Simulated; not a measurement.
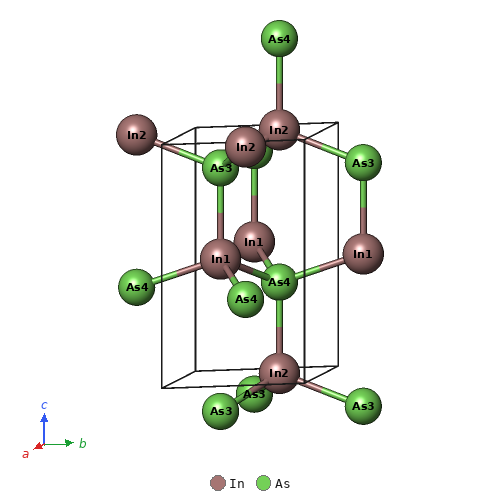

The system is InAs (P6_3mc, No. 186; 4 atoms in the cell); the picture shows the reference structure. The energy is mapped over the lattice constants a and c of the conventional cell. The first coordinate is: lattice constant a (and b); the second: lattice constant c. Nothing is relaxed (fractional coordinates fixed). The grid has 7 × 7 points. Energies: meV/atom, counted from the lowest grid point. 7 points of the grid have a gap on the k-mesh. Method: DFT LDA, scalar-relativistic, plane waves, PAW. Settings: cutoff 420 eV, k-mesh 12×12×6 in the order of the run's cell vectors, gaussian smearing 0.15 eV, no spin polarisation.

Its coordinates:

```xyz
4
Lattice="4.2504 0.0000 0.0000 -2.1252 3.6809 0.0000 0.0000 0.0000 6.9885" Properties=species:S:1:pos:R:3 pbc="T T T"
In    2.1252    1.2270    3.4984
In    0.0000    2.4540    0.0042
As    2.1252    1.2270    6.1142
As    0.0000    2.4540    2.6200
```

The input of one point:

```yaml
crystal:
  lattice:
    - [4.2503849779, 0.0, 0.0]
    - [-2.125192489, 3.6809413667, 0.0]
    - [0.0, 0.0, 6.9884576914]
  atoms:
    - { symbol: In, position: [0.6666666667, 0.3333333333, 0.5005961501] }
    - { symbol: In, position: [0.3333333333, 0.6666666667, 0.0005961501] }
    - { symbol: As, position: [0.6666666667, 0.3333333333, 0.8749038499] }
    - { symbol: As, position: [0.3333333333, 0.6666666667, 0.3749038499] }
basis:
  ecutwfc: 420
kpoints:
  mp_grid: { grid: [12, 12, 6] }
hamiltonian:
  xc: lda
  pseudopotentials: { kind: paw, paw: { folder: soft_1 } }
scf:
  occupations: { method: gaussian, width: 0.15 }
output:
  forces: true
  stress: true
  eigenvalues: true
  write_density: true
  write_potential: true
  elf: true
  volumetric_format: npy
```

Range: lattice constant a (and b) from 3.953 to 4.548 Å; lattice constant c from 6.639 to 7.338 Å.

What landscape does the calculation give?

The lowest grid point is at lattice constant a (and b) = 4.250 Å, lattice constant c = 6.988 Å. No other kind of well shows on this grid. The highest grid point, lattice constant a (and b) = 3.953 Å, lattice constant c = 6.639 Å, lies 240 meV/atom above the lowest. Round the minimum the valley is somewhat tilted: raising lattice constant a (and b) shifts the best value of lattice constant c downwards (coupling k₁₂/√(k₁₁k₂₂) about 0.2).

```csv
"lattice constant c ↓, lattice constant a (and b) →",3.953,4.052,4.151,4.250,4.350,4.449,4.548
7.338,172,81,35,26,46,88,148
7.221,167,72,24,12,30,71,130
7.105,167,69,17,3,19,59,116
6.988,173,71,16,0,14,52,108
6.872,187,80,23,4,16,52,106
6.755,208,98,37,16,25,59,112
6.639,240,126,62,37,45,77,128
```

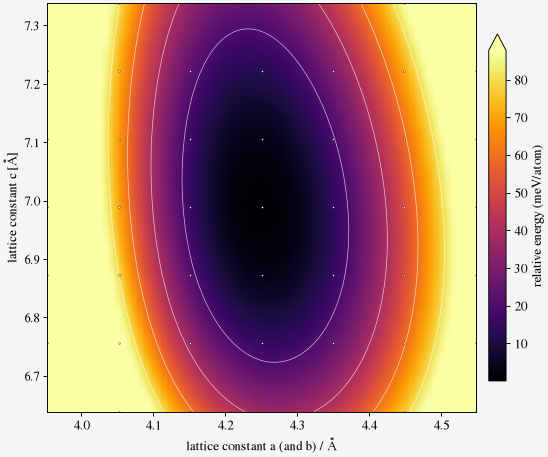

The picture shows a smooth colour map with a few white contour lines, dots at the grid points, one colour for all values above the top of the scale. Between grid points the surface is interpolated.

Each point was launched as `dft run input.yaml --threads 2 --pin off --max-ram 4096MiB --backend cpu --events-out ev --progress --plain --runs-dir out`. Time for the 49 points that were run: 13 min on 2 threads of Arm Neoverse V1, on a shared host.
